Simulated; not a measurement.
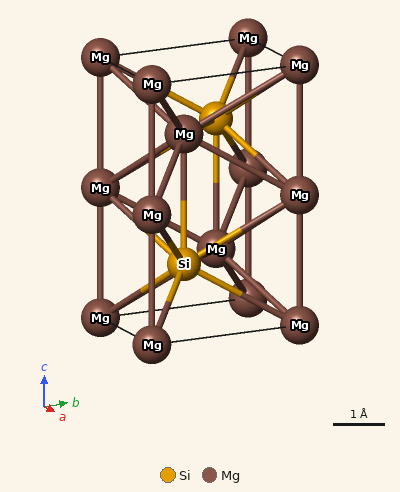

**Figure 1.** The input geometry (ball-and-stick view of the cell of the calculation, seen slightly off an axis).

**Geometry relaxation of Mg2Si (part 1 of 2)**

The run: geometry relaxation of Mg2Si (P6₃/mmc, 6 atoms in the cell). Method and program: DFT PBEsol, scalar-relativistic, plane waves, PAW, no spin polarisation.

The structure was made by swapping elements on the sites of another compound; it need not be a known phase. It belongs to a series of runs on one base structure; here: Ni -> Mg on all its sites, cell and atoms relaxed.

What the program printed:
```
Engine: dft, x86_64-unknown-linux-gnu
Pseudopotentials: kind: paw
Pseudopotential: Si, paw, valence charge 4, recommended cutoff 420 eV (normal), Si.paw
Pseudopotential: Mg, paw, valence charge 10, recommended cutoff 420 eV (normal), Mg.paw
Functional definition: PBEsol
  exchange = pbesol_x
  correlation = pbesol_c
Crystal: 6 atoms, lattice volume = 76.370 Å³
Basis set: ecut = 420 eV, 1457 PW (Γ), exchange–correlation on 60×60×72 points (8 copies of the dense FFT grid, shifted against one another)
Bands: 30, of which v1, the nominal top of the filled ones, is band 24 counted from 1 (23 counted from 0)
Symmetry: 24 space group operations
Space group: P63/mmc (ITA 194), of the structure as read, at distance tolerance 4.2e-5 Å
k-points: 21 of 144
Non-local potential: Si, projectors of the file, l = 0: 2, l = 1: 2, l = 2: 2
Non-local potential: Mg, projectors of the file, l = 0: 3, l = 1: 2, l = 2: 1
PAW form: soft (Blöchl's): semilocal exchange-correlation on the pseudo side does not see the compensation charge
PAW frozen core: Si, regenerated for the run's functional, and the local potential with it (the file was generated under x = pbe(κ = 0.804, μ = 0.2195149727645171), c = pbe(β = 0.06672455060314922))
PAW frozen core: Mg, regenerated for the run's functional, and the local potential with it (the file was generated under x = pbe(κ = 0.804, μ = 0.2195149727645171), c = pbe(β = 0.06672455060314922))
PAW one-centre angular grid: Si, 110 points (default); XC on 64 Gauss nodes
PAW one-centre angular grid: Mg, 110 points (default); XC on 64 Gauss nodes
Initial density: superposition of atomic densities (neutral atoms: chi_scale 0, normalization atom), corrected by the library's trained network
Initial wavefunctions: pseudopotential atomic-orbital guess
Functional: x = pbesol(κ = 0.804, μ = 0.12345679012345678), c = pbesol(β = 0.046)
SCF iter   1: F=—  HF=-8887.749455 eV  |F-HF|=—  |Δ(HF+E_count)|=         —  Δρ=3.51e-3  dr2=5.19e-3  ethr=1.77e-3  ⟨swp⟩=6.3  Hψ=2727  notcnv=0
preconditioner: auto → Resta (q_TF=auto, 2.525 Å⁻¹)  ε∞=5.4  [insulator: Δε(μ)=0.431 eV  Ē_g=8.079 eV  σ=0.100 eV  W_gap=0.69  n_scr=22 (ndim 8)  ℏωp=17.0 eV  f_vac=0.000  D(μ)=0.97/eV (n_scr^D=2)  ε∞_Penn≈5.4]
SCF iter   2: F=—  HF=-8887.744863 eV  |F-HF|=—  |Δ(HF+E_count)|=   4.59e-3  Δρ=1.59e-3  dr2=1.18e-3  ethr=1.08e-5  ⟨swp⟩=2.3  Hψ=1295  notcnv=0
SCF iter   3: F=—  HF=-8887.744401 eV  |F-HF|=—  |Δ(HF+E_count)|=   4.62e-4  Δρ=3.79e-4  dr2=8.69e-5  ethr=2.47e-6  ⟨swp⟩=2.0  Hψ=1073  notcnv=0
SCF iter   4: F=—  HF=-8887.744410 eV  |F-HF|=—  |Δ(HF+E_count)|=   9.01e-6  Δρ=8.94e-5  dr2=3.11e-6  ethr=1.81e-7  ⟨swp⟩=2.0  Hψ=1049  notcnv=0
SCF iter   5: F=—  HF=-8887.744407 eV  |F-HF|=—  |Δ(HF+E_count)|=   3.19e-6  Δρ=2.07e-5  dr2=2.07e-7  ethr=6.48e-9  ⟨swp⟩=2.0  Hψ=1090  notcnv=0
SCF iter   6: F=-8887.744406 eV  HF=-8887.744406 eV  |F-HF|=4.87e-9  |Δ(HF+E_count)|=   5.14e-8  Δρ=3.17e-6  dr2=4.38e-9  ethr=2.08e-10  ⟨swp⟩=7.3  Hψ=2522  notcnv=0
SCF 1 converged in 6 iterations: F = -8887.744406 eV  dr2 = 4.38e-9
  greatest PAW one-centre occupation: 1.000 electrons in one spin orbital (limit 2), on the Mg atom at site 5 (counted from 0), in its partial waves of l = 1
relax step   1: F+E_penalty+E_count = -8887.74440649 eV  Δ(F+E_penalty+E_count) = +0.000e0 eV  max|allowed force component| = 1.604e-16 eV/Å  Δτ_max = 0.0000 Å  P = +46.039 GPa  Ω = 76.370 Å³  (6 SCF iters, dr2 threshold 1.00e-7 eV, accepted)
Crystal: 6 atoms, lattice volume = 86.900 Å³
Basis set: ecut = 420 eV, 1705 PW (Γ), exchange–correlation on 60×60×72 points (8 copies of the dense FFT grid, shifted against one another)
Initial density: handed on by an earlier stage of this run
Initial wavefunctions: those handed on with the density
iter 1 solved again at ethr=6.29e-5 eV; its pass at ethr=3.10e-3 eV (dr2=3.02e-2 eV) is discarded
SCF iter   1: F=—  HF=-8889.962126 eV  |F-HF|=—  |Δ(HF+E_count)|=         —  Δρ=4.91e-3  dr2=3.03e-2  ethr=6.29e-5  ⟨swp⟩=1.0  Hψ=3136  notcnv=0
preconditioner: auto → Resta (q_TF=auto, 2.471 Å⁻¹)  ε∞=5.5  [insulator: Δε(μ)=0.264 eV  Ē_g=7.495 eV  σ=0.100 eV  W_gap=0.67  n_scr=22 (ndim 8)  ℏωp=15.9 eV  f_vac=0.000  D(μ)=0.89/eV (n_scr^D=2)  ε∞_Penn≈5.5]
SCF iter   2: F=—  HF=-8889.950294 eV  |F-HF|=—  |Δ(HF+E_count)|=   1.18e-2  Δρ=2.89e-3  dr2=1.01e-2  ethr=6.29e-5  ⟨swp⟩=1.0  Hψ=630  notcnv=0
SCF iter   3: F=—  HF=-8889.945179 eV  |F-HF|=—  |Δ(HF+E_count)|=   5.12e-3  Δρ=4.55e-4  dr2=1.84e-4  ethr=2.10e-5  ⟨swp⟩=2.0  Hψ=800  notcnv=0
SCF iter   4: F=—  HF=-8889.945278 eV  |F-HF|=—  |Δ(HF+E_count)|=   9.94e-5  Δρ=4.28e-5  dr2=1.15e-6  ethr=3.82e-7  ⟨swp⟩=2.2  Hψ=864  notcnv=0
SCF iter   5: F=-8889.945278 eV  HF=-8889.945278 eV  |F-HF|=4.05e-8  |Δ(HF+E_count)|=   1.37e-7  Δρ=9.66e-6  dr2=5.97e-8  ethr=1.25e-9  ⟨swp⟩=6.2  Hψ=2781  notcnv=0
SCF 2 converged in 5 iterations: F = -8889.945278 eV  dr2 = 5.97e-8
  greatest PAW one-centre occupation: 1.000 electrons in one spin orbital (limit 2), on the Mg atom at site 5 (counted from 0), in its partial waves of l = 0
relax step   2: F+E_penalty+E_count = -8889.94527786 eV  Δ(F+E_penalty+E_count) = -2.201e0 eV  max|allowed force component| = 1.295e-16 eV/Å  Δτ_max = 0.0000 Å  P = +23.101 GPa  Ω = 86.900 Å³  energy of the carried Pulay correction = -1.733e-3 eV  (5 SCF iters, dr2 threshold 6.00e-7 eV, accepted)
Crystal: 6 atoms, lattice volume = 98.303 Å³
Basis set: ecut = 420 eV, 1945 PW (Γ), exchange–correlation on 60×60×72 points (8 copies of the dense FFT grid, shifted against one another)
iter 1 solved again at ethr=4.15e-5 eV; its pass at ethr=3.10e-3 eV (dr2=1.99e-2 eV) is discarded
SCF iter   1: F=—  HF=-8891.036528 eV  |F-HF|=—  |Δ(HF+E_count)|=         —  Δρ=3.62e-3  dr2=2.03e-2  ethr=4.15e-5  ⟨swp⟩=1.0  Hψ=3113  notcnv=0
preconditioner: auto → Kerker (q_TF=auto, 2.421 Å⁻¹)  [metal: Δε(μ)=0.027 eV  Ē_g=6.983 eV  σ=0.100 eV  W_gap=0.15  n_scr=22 (ndim 8)  ℏωp=15.0 eV  f_vac=0.000  D(μ)=1.19/eV (n_scr^D=2)]
SCF iter   2: F=—  HF=-8891.029620 eV  |F-HF|=—  |Δ(HF+E_count)|=   6.91e-3  Δρ=2.34e-3  dr2=8.43e-3  ethr=4.15e-5  ⟨swp⟩=1.0  Hψ=630  notcnv=0
SCF iter   3: F=—  HF=-8891.025798 eV  |F-HF|=—  |Δ(HF+E_count)|=   3.82e-3  Δρ=4.45e-4  dr2=2.27e-4  ethr=1.76e-5  ⟨swp⟩=2.0  Hψ=798  notcnv=0
SCF iter   4: F=—  HF=-8891.025929 eV  |F-HF|=—  |Δ(HF+E_count)|=   1.31e-4  Δρ=6.45e-5  dr2=5.60e-6  ethr=4.72e-7  ⟨swp⟩=2.0  Hψ=765  notcnv=0
SCF iter   5: F=—  HF=-8891.025927 eV  |F-HF|=—  |Δ(HF+E_count)|=   2.02e-6  Δρ=2.44e-5  dr2=6.27e-7  ethr=1.25e-9  ⟨swp⟩=7.1  Hψ=3010  notcnv=0
SCF iter   6: F=-8891.025927 eV  HF=-8891.025927 eV  |F-HF|=2.70e-8  |Δ(HF+E_count)|=   1.51e-7  Δρ=4.99e-6  dr2=4.15e-8  ethr=1.25e-9  ⟨swp⟩=4.1  Hψ=1914  notcnv=0
SCF 3 converged in 6 iterations: F = -8891.025927 eV  dr2 = 4.15e-8
relax step   3: F+E_penalty+E_count = -8891.02592709 eV  Δ(F+E_penalty+E_count) = -1.081e0 eV  max|allowed force component| = 4.954e-17 eV/Å  Δτ_max = 0.0000 Å  P = +8.602 GPa  Ω = 98.303 Å³  energy of the carried Pulay correction = -3.376e-3 eV  (6 SCF iters, dr2 threshold 6.00e-7 eV, accepted)
Crystal: 6 atoms, lattice volume = 108.219 Å³
Basis set: ecut = 420 eV, 2127 PW (Γ), exchange–correlation on 60×60×72 points (8 copies of the dense FFT grid, shifted against one another)
iter 1 solved again at ethr=1.66e-5 eV; its pass at ethr=3.10e-3 eV (dr2=7.97e-3 eV) is discarded
SCF iter   1: F=—  HF=-8891.313739 eV  |F-HF|=—  |Δ(HF+E_count)|=         —  Δρ=2.18e-3  dr2=8.11e-3  ethr=1.66e-5  ⟨swp⟩=2.0  Hψ=3587  notcnv=0
preconditioner: auto → Kerker (q_TF=auto, 2.383 Å⁻¹)  [metal: Δε(μ)=0.057 eV  Ē_g=6.614 eV  σ=0.100 eV  W_gap=0.31  n_scr=22 (ndim 8)  ℏωp=14.3 eV  f_vac=0.000  D(μ)=1.64/eV (n_scr^D=8)]
SCF iter   2: F=—  HF=-8891.311054 eV  |F-HF|=—  |Δ(HF+E_count)|=   2.68e-3  Δρ=1.45e-3  dr2=3.54e-3  ethr=1.66e-5  ⟨swp⟩=1.0  Hψ=630  notcnv=0
SCF iter   3: F=—  HF=-8891.309631 eV  |F-HF|=—  |Δ(HF+E_count)|=   1.42e-3  Δρ=2.96e-4  dr2=9.55e-5  ethr=7.38e-6  ⟨swp⟩=2.0  Hψ=798  notcnv=0
SCF iter   4: F=—  HF=-8891.309736 eV  |F-HF|=—  |Δ(HF+E_count)|=   1.05e-4  Δρ=8.49e-5  dr2=1.12e-5  ethr=1.99e-7  ⟨swp⟩=2.2  Hψ=1099  notcnv=0
SCF iter   5: F=-8891.309730 eV  HF=-8891.309730 eV  |F-HF|=1.93e-7  |Δ(HF+E_count)|=   5.23e-6  Δρ=1.86e-5  dr2=4.44e-7  ethr=1.25e-9  ⟨swp⟩=5.0  Hψ=3318  notcnv=0
SCF 4 converged in 5 iterations: F = -8891.309730 eV  dr2 = 4.44e-7
relax step   4: F+E_penalty+E_count = -8891.30973015 eV  Δ(F+E_penalty+E_count) = -2.838e-1 eV  max|allowed force component| = 2.224e-16 eV/Å  Δτ_max = 0.0000 Å  P = +1.098 GPa  Ω = 108.219 Å³  energy of the carried Pulay correction = -4.648e-3 eV  (5 SCF iters, dr2 threshold 6.00e-7 eV, accepted)
Crystal: 6 atoms, lattice volume = 109.843 Å³
Basis set: ecut = 420 eV, 2187 PW (Γ), exchange–correlation on 60×60×72 points (8 copies of the dense FFT grid, shifted against one another)
iter 1 solved again at ethr=3.77e-7 eV; its pass at ethr=3.10e-3 eV (dr2=1.81e-4 eV) is discarded
SCF iter   1: F=—  HF=-8891.315993 eV  |F-HF|=—  |Δ(HF+E_count)|=         —  Δρ=3.05e-4  dr2=1.63e-4  ethr=3.77e-7  ⟨swp⟩=3.0  Hψ=3487  notcnv=0
preconditioner: auto → Resta (q_TF=auto, 2.377 Å⁻¹)  ε∞=5.7  [insulator: Δε(μ)=0.105 eV  Ē_g=6.564 eV  σ=0.100 eV  W_gap=0.53  n_scr=22 (ndim 8)  ℏωp=14.2 eV  f_vac=0.000  D(μ)=1.54/eV (n_scr^D=8)  ε∞_Penn≈5.7]
SCF iter   2: F=—  HF=-8891.316032 eV  |F-HF|=—  |Δ(HF+E_count)|=   3.90e-5  Δρ=1.87e-4  dr2=5.62e-5  ethr=3.40e-7  ⟨swp⟩=1.0  Hψ=630  notcnv=0
SCF iter   3: F=—  HF=-8891.316008 eV  |F-HF|=—  |Δ(HF+E_count)|=   2.35e-5  Δρ=3.65e-5  dr2=1.39e-6  ethr=1.17e-7  ⟨swp⟩=2.0  Hψ=799  notcnv=0
SCF iter   4: F=-8891.316008 eV  HF=-8891.316008 eV  |F-HF|=1.31e-7  |Δ(HF+E_count)|=   3.06e-7  Δρ=9.77e-6  dr2=1.17e-7  ethr=1.25e-9  ⟨swp⟩=5.9  Hψ=2755  notcnv=0
SCF 5 converged in 4 iterations: F = -8891.316008 eV  dr2 = 1.17e-7
relax step   5: F+E_penalty+E_count = -8891.31600794 eV  Δ(F+E_penalty+E_count) = -6.278e-3 eV  max|allowed force component| = 1.112e-16 eV/Å  Δτ_max = 0.0000 Å  P = +0.155 GPa  Ω = 109.843 Å³  energy of the carried Pulay correction = -4.844e-3 eV  (4 SCF iters, dr2 threshold 6.00e-7 eV, accepted)
Basis set: ecut = 420 eV, 2187 PW (Γ), exchange–correlation on 64×64×90 points (8 copies of the dense FFT grid, shifted against one another)
Initial wavefunctions: pseudopotential atomic-orbital guess (no wavefunctions were taken with the density)
iter 1 solved again at ethr=2.87e-7 eV; its pass at ethr=3.10e-3 eV (dr2=1.38e-4 eV) is discarded
SCF iter   1: F=—  HF=-8891.350822 eV  |F-HF|=—  |Δ(HF+E_count)|=         —  Δρ=5.85e-4  dr2=4.97e-5  ethr=2.87e-7  ⟨swp⟩=2.9  Hψ=4258  notcnv=0
preconditioner: auto → Resta (q_TF=auto, 2.377 Å⁻¹)  ε∞=5.7  [insulator: Δε(μ)=0.100 eV  Ē_g=6.564 eV  σ=0.100 eV  W_gap=0.51  n_scr=22 (ndim 8)  ℏωp=14.2 eV  f_vac=0.000  D(μ)=1.54/eV (n_scr^D=8)  ε∞_Penn≈5.7]
SCF iter   2: F=—  HF=-8891.350844 eV  |F-HF|=—  |Δ(HF+E_count)|=   2.17e-5  Δρ=2.78e-4  dr2=1.06e-5  ethr=1.04e-7  ⟨swp⟩=2.0  Hψ=966  notcnv=0
SCF iter   3: F=—  HF=-8891.350860 eV  |F-HF|=—  |Δ(HF+E_count)|=   1.62e-5  Δρ=5.73e-5  dr2=5.47e-7  ethr=2.22e-8  ⟨swp⟩=2.0  Hψ=1057  notcnv=0
SCF iter   4: F=—  HF=-8891.350862 eV  |F-HF|=—  |Δ(HF+E_count)|=   2.20e-6  Δρ=4.53e-6  dr2=1.37e-8  ethr=1.14e-9  ⟨swp⟩=2.0  Hψ=800  notcnv=0
SCF iter   5: F=-8891.350862 eV  HF=-8891.350862 eV  |F-HF|=2.33e-10  |Δ(HF+E_count)|=   6.95e-9  Δρ=7.71e-7  dr2=7.81e-10  ethr=1.25e-11  ⟨swp⟩=4.8  Hψ=2395  notcnv=0
SCF 6 converged in 5 iterations: F = -8891.350862 eV  dr2 = 7.81e-10
relax step   6: F+E_penalty+E_count = -8891.35086211 eV  Δ(F+E_penalty+E_count) = -3.485e-2 eV  max|allowed force component| = 5.590e-17 eV/Å  Δτ_max = 0.0000 Å  P = +0.591 GPa  Ω = 109.843 Å³  stress off target by 7.91e-1 GPa  SCF on the basis re-selected at this cell (its energy is not comparable with the rows above)  (5 SCF iters)
basis re-selected at this cell: Δ(F+E_penalty+E_count) = -3.485e-2 eV, ΔP = +0.437 GPa vs the last step (what re-selecting the basis moved, of the pressure what is left beyond the Pulay correction that the steps carried, after the strain that the cell walked since its last selection, with what the two solves' SCF thresholds leave and, on support functions, any second-order correction that the steps lacked; it is no measure of the basis error at this ecutwfc). The dense FFT grid was sized anew with the basis: this SCF ran on 32×32×45 points, the steps before it on 30×30×36, so part of this shift can come from that change (see relax.cell in the input reference). This SCF's stress stands 7.91e-1 GPa from its target on what of the cell is left free (relax.cell.stress_tol is 5.00e-1 GPa) and its largest allowed force component is 5.59e-17 eV/Å (relax.f_tol is 5.00e-2 eV/Å): not within both, so this SCF does not close the relaxation
Crystal: 6 atoms, lattice volume = 110.959 Å³
Basis set: ecut = 420 eV, 2211 PW (Γ), exchange–correlation on 64×64×90 points (8 copies of the dense FFT grid, shifted against one another)
iter 1 solved again at ethr=2.57e-7 eV; its pass at ethr=3.10e-3 eV (dr2=1.24e-4 eV) is discarded
SCF iter   1: F=—  HF=-8891.353496 eV  |F-HF|=—  |Δ(HF+E_count)|=         —  Δρ=3.04e-4  dr2=1.29e-4  ethr=2.57e-7  ⟨swp⟩=2.6  Hψ=3548  notcnv=0
preconditioner: auto → Kerker (q_TF=auto, 2.373 Å⁻¹)  [metal: Δε(μ)=0.084 eV  Ē_g=6.528 eV  σ=0.100 eV  W_gap=0.45  n_scr=22 (ndim 8)  ℏωp=14.1 eV  f_vac=0.000  D(μ)=1.54/eV (n_scr^D=8)]
SCF iter   2: F=—  HF=-8891.353471 eV  |F-HF|=—  |Δ(HF+E_count)|=   2.54e-5  Δρ=2.00e-4  dr2=5.92e-5  ethr=2.57e-7  ⟨swp⟩=1.0  Hψ=630  notcnv=0
SCF iter   3: F=—  HF=-8891.353449 eV  |F-HF|=—  |Δ(HF+E_count)|=   2.14e-5  Δρ=3.07e-5  dr2=1.31e-6  ethr=1.23e-7  ⟨swp⟩=2.0  Hψ=787  notcnv=0
SCF iter   4: F=-8891.353449 eV  HF=-8891.353449 eV  |F-HF|=8.75e-8  |Δ(HF+E_count)|=   4.47e-7  Δρ=1.05e-5  dr2=1.41e-7  ethr=1.25e-9  ⟨swp⟩=5.4  Hψ=2434  notcnv=0
SCF 7 converged in 4 iterations: F = -8891.353449 eV  dr2 = 1.41e-7
relax step   7: F+E_penalty+E_count = -8891.35344883 eV  Δ(F+E_penalty+E_count) = -2.587e-3 eV  max|allowed force component| = 3.304e-16 eV/Å  Δτ_max = 0.0000 Å  P = +0.061 GPa  Ω = 110.959 Å³  energy of the carried Pulay correction = -8.699e-5 eV  (4 SCF iters, dr2 threshold 6.00e-7 eV, accepted)
iter 1 solved again at ethr=4.37e-8 eV; its pass at ethr=3.10e-3 eV (dr2=2.10e-5 eV) is discarded
SCF iter   1: F=—  HF=-8891.353536 eV  |F-HF|=—  |Δ(HF+E_count)|=         —  Δρ=3.85e-5  dr2=1.76e-7  ethr=4.37e-8  ⟨swp⟩=3.0  Hψ=4463  notcnv=0
SCF iter   2: F=—  HF=-8891.353542 eV  |F-HF|=—  |Δ(HF+E_count)|=   5.84e-6  Δρ=2.00e-5  dr2=8.02e-8  ethr=3.66e-10  ⟨swp⟩=2.6  Hψ=1129  notcnv=0
SCF iter   3: F=—  HF=-8891.353541 eV  |F-HF|=—  |Δ(HF+E_count)|=   3.90e-7  Δρ=2.05e-6  dr2=6.76e-9  ethr=1.67e-10  ⟨swp⟩=2.1  Hψ=730  notcnv=0
SCF iter   4: F=-8891.353541 eV  HF=-8891.353541 eV  |F-HF|=1.43e-9  |Δ(HF+E_count)|=   2.05e-9  Δρ=1.16e-6  dr2=3.00e-10  ethr=1.25e-11  ⟨swp⟩=5.0  Hψ=2180  notcnv=0
SCF 8 converged in 4 iterations: F = -8891.353541 eV  dr2 = 3.00e-10
relax step   8: F+E_penalty+E_count = -8891.35354134 eV  Δ(F+E_penalty+E_count) = -9.251e-5 eV  max|allowed force component| = 3.336e-16 eV/Å  Δτ_max = 0.0000 Å  P = +0.061 GPa  Ω = 110.959 Å³  stress off target by 7.90e-2 GPa  SCF on the basis re-selected at this cell (its energy is not comparable with the rows above)  (4 SCF iters)
```

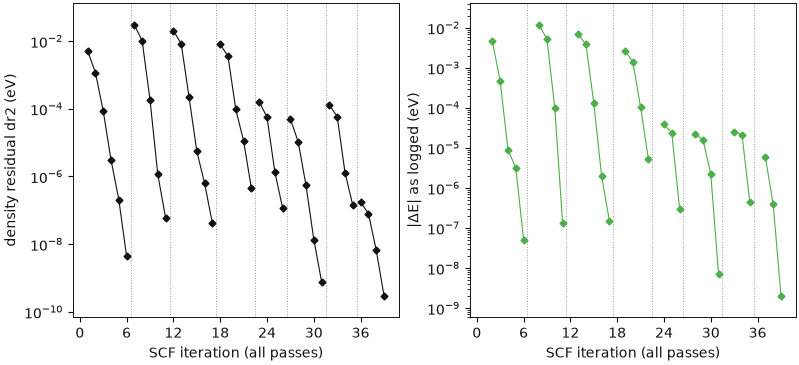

**Figure 2.** Convergence of the self-consistent field: density residual dr2 and size of the energy change against the SCF iteration. The dotted lines part the SCF passes of the relaxation: geometry steps, rejected trials and re-solves on a re-selected basis. The 8 passes take 4 to 6 iterations each, 39 in all.

Timing: the PBEsol cell relaxation behind this (6 atoms in its input) took 12 s on one thread of Intel Xeon 6975P-C (Granite Rapids), with a peak memory of 0.44 GiB. Launch command: `dft run input.yaml --threads 1 --pin off --max-ram 2560MiB --backend cpu --events-out ev --progress --plain --runs-dir out`. The host was shared, so the time is rough. The program was a development build.
